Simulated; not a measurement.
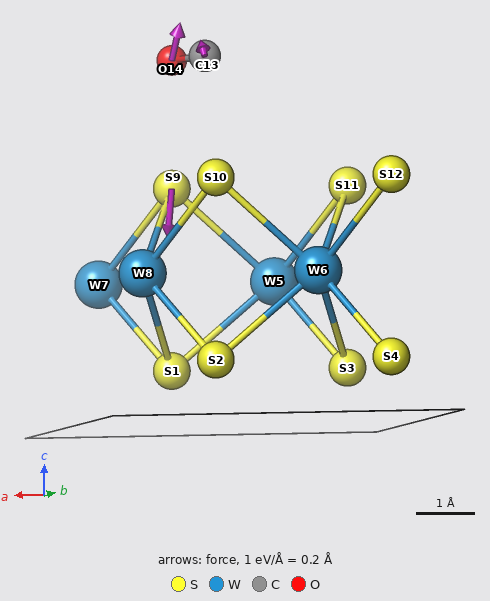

Starting geometry of a slab of composition W4CS8O (cut from the R3m phase) with the computed forces as purple arrows. A ball-and-stick model of the cell of the calculation, outlined in the plane, without the vacuum, seen from a free direction.

Case: 1 CO a cell, tilted, over a top S site. The slab is the (0 0 1) face of WS2 with CO on it. 4 atoms are held fixed.

Method: DFT PBE+D3(BJ), scalar-relativistic, plane waves, PAW. (plane-wave cutoff 420 eV; k-point mesh 3 × 3 × 1; occupations gaussian; smearing width 0.05 eV; no spin polarisation; dipole correction; atoms relaxed in a fixed cell; force threshold 0.04 eV/Å; at most 100 steps)

Question: What follows when this structure is relaxed?

Answer: It isn't relaxed: the largest force vector, on S9, is 4.39 eV/Å. The final displacements follow the starting forces only in part (cosine between the two patterns 0.35). The largest move is that of O14, 2.25 Å at 58° to the normal (+c side). Largest moves by element: O 2.25 Å, C 2.03 Å. S and W stay in place. The cell stays as it was. Some distances before and after: S9–C13 2.512 → 4.227 Å, S9–O14 2.220 → 3.897 Å, C13–O14 1.150 → 1.136 Å. The energy falls by 1.525 eV per cell of the calculation in 26 accepted moves (31 points after the start). The largest force component goes from 4.3 to 0.011 eV/Å. The line search rejected the trial steps at points 11, 21, 28 of the run, counted from 0. 2 steps only repeated the SCF at the same geometry. The forces were under the threshold at step 10, but the run went on from there.

Limits of the set-up: the periodic images lie only 6.3 Å apart, so the values are limited by the cell's size.

Time and hardware: the PBE+D3(BJ) relaxation behind this (14 atoms in its input) took 3.7 min (wall time) on 4 threads of Arm Neoverse V2, with a peak memory of 1.4 GiB. Launch command: `dft run input.yaml --threads 4 --pin off --max-ram 10240MiB --backend cpu --events-out ev --progress --plain --runs-dir out`. The host was shared with other jobs. The program was a development build.
